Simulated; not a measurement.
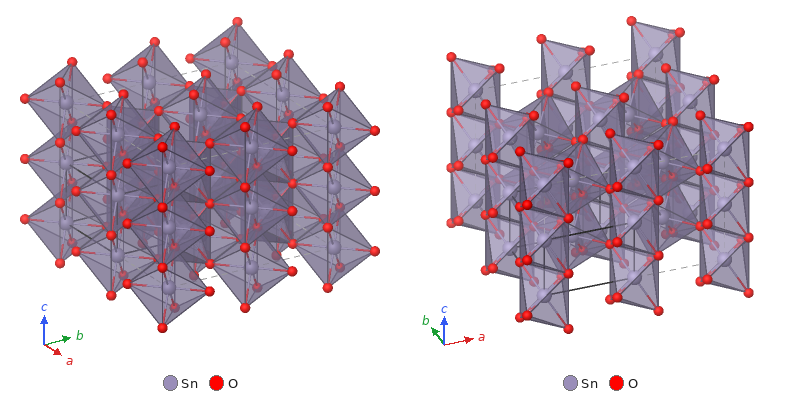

Polyhedra are drawn about Sn (bonds: O–Sn below 2.3 Å); other atoms are plain spheres. Two views of the same piece.

System SnO₂ (space group P4_2/mnm, No. 136); source of the atomic positions: coordinates from a relaxation with the program, DFT PBEsol, scalar-relativistic, plane waves, PAW.

Q: What figure surrounds each Sn atom, and what does it share with the other drawn polyhedra?

A: Sn: SnO6 octahedron, sharing corners with eight neighbours and edges with two neighbours.

Q: How do these polyhedra hang together as a whole?

A: They form a three-dimensional framework of corner- and edge-sharing octahedra.

The PBEsol cell relaxation behind this (6 atoms in its input) took 28 s of wall time on 2 threads of Arm Neoverse V1, with a peak memory of 0.41 GiB. The host was shared with other jobs. The program was a development build.
